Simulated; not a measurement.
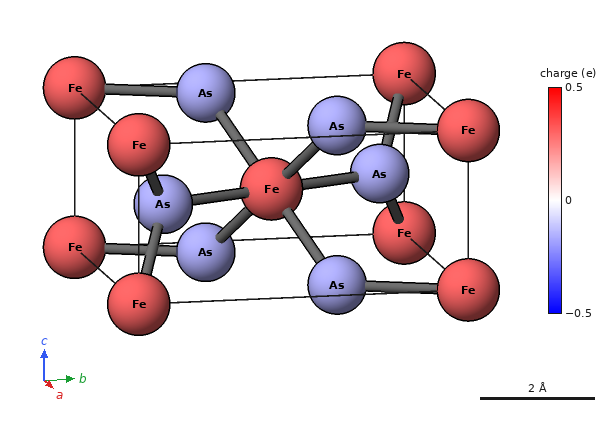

We look at a ball-and-stick model of the crystal slightly off an axis. Thin lines show the simulation cell, with boundary atoms drawn in all their periodic places. The atoms of this FeAs$_{2}$ cell are coloured by their Bader charge.

Computational set-up: DFT r2SCAN, scalar-relativistic, plane waves, PAW, 500 eV cutoff, k-point mesh 6×6×10, Gaussian smearing of 0.05 eV, collinear spins.

Q: Interpret the colouring.

A: Most positive: Fe; most negative: As. Charges: about Fe +0.3 e; As -0.1 e.

Provenance: a structure as deposited in the Crystallography Open Database. Earlier steps of the study, as a rule a relaxation of our own, may have changed the cell and positions, so they can lie some per cent off the listed ones. The program was used for an electronic-structure calculation on it.

Time and hardware: the r2SCAN single point behind this (6 atoms in its input) needed 3.8 min (wall time) on 4 threads of Arm Neoverse V1, with a peak memory of 3.9 GiB. The host was shared with other jobs. The program was a development build.
